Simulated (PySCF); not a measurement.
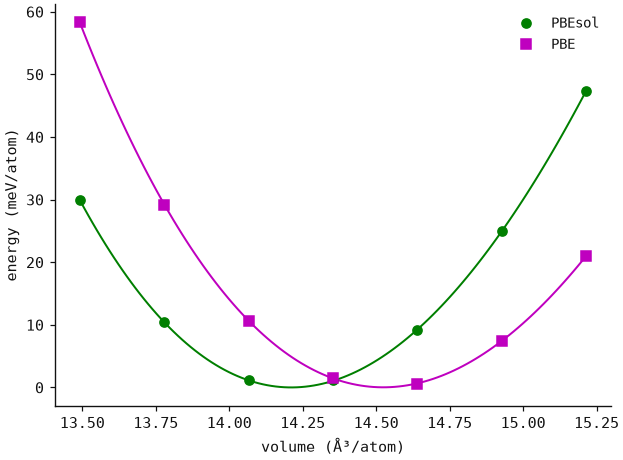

**Figure.** Energy against volume, with one curve for each functional, for MoP (space group P-6m2).

The fitted equilibrium volumes, smallest first, are PBEsol 14.211, PBE 14.524 Å³/atom. The fitted bulk moduli, smallest first, are PBE 222.7, PBEsol 240.8 GPa.

Method: periodic DFT in Gaussian orbitals, no spin polarisation; energies at scaled volumes of the given cell, shape and fractions fixed, counted from the fit's minimum, third-order Birch-Murnaghan fit (PySCF 2.14.0). All runs: no spin polarisation.

- k mesh: 4×4×4
- occupations: Fermi–Dirac
- smearing width: 0.05 eV
- potentials: DZVP MOLOPT SR/GTH PBE
- density cutoff: 76 Ha

Note: coarse k mesh; the atomic fractions, and in a volume scan the shape, are frozen while scaling, which makes layered, chain and framework solids too stiff.

Cost: of two timed runs behind this (inputs of 2 atoms), the shorter took 4.9 min of wall time and the longer 5 min, on 4 threads of Arm Neoverse V1. The hosts were shared with other jobs, which can slow a run.
